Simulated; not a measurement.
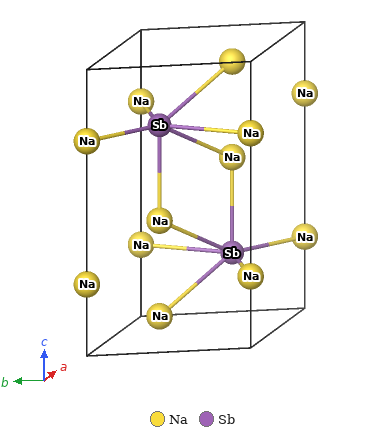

The image is a ball-and-stick drawing of a crystal, viewed from a general direction. Thin lines show the conventional unit cell, with boundary atoms drawn in all their periodic places.

Edges and angles: a = 5.355 Å, b = 5.355 Å, c = 9.496 Å, α = 90.00°, β = 90.00°, γ = 120.00°.

Which compound is drawn?

Answer. Na$_{3}$Sb. The cell holds 6 Na, 2 Sb, counting shared atoms by their share.

What space-group symmetry does the structure have?

Answer. P6_3/mmc (No. 194), with Na on 2b, Na on 4f and Sb on 2d.

What extended units do the bonds make?

Answer. The bonds build a three-dimensional framework.

It goes back to a structure as deposited in the Crystallography Open Database. Earlier steps of the study may have refined or changed the cell and positions. An electronic-structure calculation with the program was run on it.

Cost: the PBE single point behind this (16 atoms in its input) took 10 s (wall time) on 4 threads (processor not recorded). Launch command: `dft run input.yaml --threads 4 --pin off --max-ram 5120MiB --backend cpu --events-out ev --progress --plain --runs-dir out`. The program was a development build.
